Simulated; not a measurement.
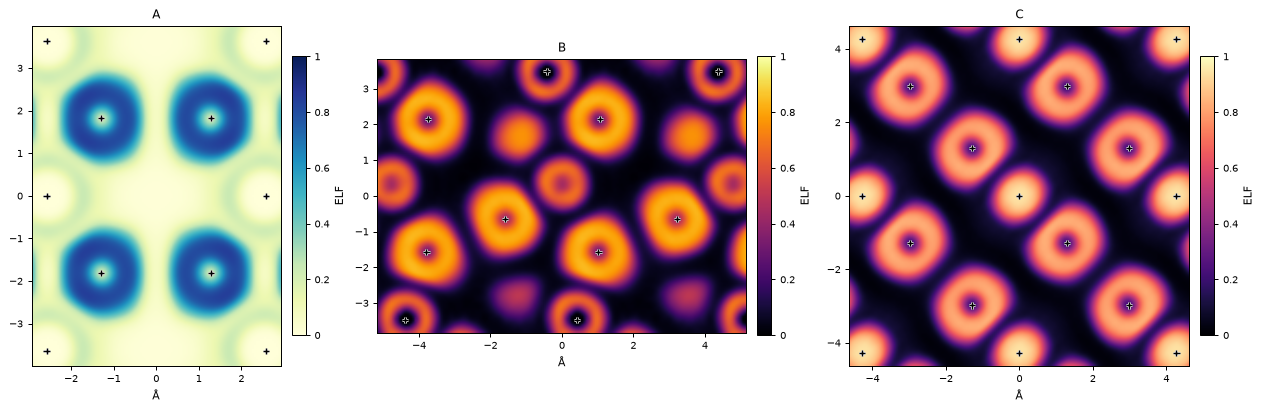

The ELF of 3 systems, each on a plane through atoms (crosses mark nuclei in the plane).

The calculation used an electronic-structure code, Kohn-Sham DFT of a periodic cell, PBE, built-in PAW.

System 1: TiO2, the (011̄) plane of the conventional cell. Space group P2₁/c; a cell that goes back to a database of computed crystals (as listed there, or changed since), not necessarily the ambient phase; computed pressure about 4 GPa in this cell.

System 2: SnO2, the (011) plane of the conventional cell. Space group Fm-3m; a cell that goes back to a database of computed crystals (as listed there, or changed since), not necessarily the ambient phase.

```
Sn O
1.0
     5.14830    0.00000    0.00000
     0.00000    5.14830    0.00000
     0.00000    0.00000    5.14830
Sn O
4 8
Direct
  0.00000 0.00000 0.00000
  0.50000 0.50000 0.00000
  0.50000 0.00000 0.50000
  0.00000 0.50000 0.50000
  0.75000 0.25000 0.25000
  0.25000 0.75000 0.25000
  0.25000 0.25000 0.75000
  0.75000 0.75000 0.75000
  0.25000 0.25000 0.25000
  0.75000 0.75000 0.25000
  0.75000 0.25000 0.75000
  0.25000 0.75000 0.75000
```

System 3: CrO2, the (001) plane of the conventional cell. Space group P4₂/mnm; computed pressure about 30 GPa in this cell; spin-polarised.

```xyz
6
Lattice="4.2767 0.0000 0.0000 0.0000 4.2767 0.0000 0.0000 0.0000 2.8496" Properties=species:S:1:pos:R:3 pbc="T T T"
Cr    2.1384    2.1384    1.4248
Cr    0.0000    0.0000    0.0000
O     3.4297    0.8471    1.4248
O     2.9855    2.9855    0.0000
O     0.8471    3.4297    1.4248
O     1.2913    1.2913    0.0000
```

Q: Which map belongs to which system?

A: Panel A is system 2, SnO2: the plane holds Sn and O. Sn–O (2.23 Å): the ELF peaks at about 0.85 in the valence shell of O, 0.6 Å from its nucleus, and is about 0.25 at the midpoint (no localised pair shows between them). Panel B is system 1, TiO2: the plane holds Ti and O. Ti–O (2.00 Å): the ELF peaks at about 0.85 in the valence shell of O, 0.6 Å from its nucleus, and is about 0.25 at the midpoint; no localised pair shows between them. Panel C is system 3, CrO2: the plane holds Cr and O. Cr–O (1.83 Å): the ELF peaks at about 0.85 in the valence shell of O, 0.6 Å from its nucleus, and is about 0.20 at the midpoint: no localised pair shows between them.

Wall time of the runs: PBE single point (2 runs, 3 to 12 atoms), 1.4 to 1.9 s each on 2 to 4 threads; PBE cell relaxation (6 atoms), 43 s on 2 threads. They ran on various AMD EPYC and Intel Xeon processors. Launch command of the longest: `dft run input.yaml --threads 2 --pin off --max-ram 5632MiB --backend cpu --events-out ev --progress --plain --runs-dir out`. The times give a sense of scale, and aren't a controlled comparison. The hosts were shared, so the times are rough. The program was a development build.
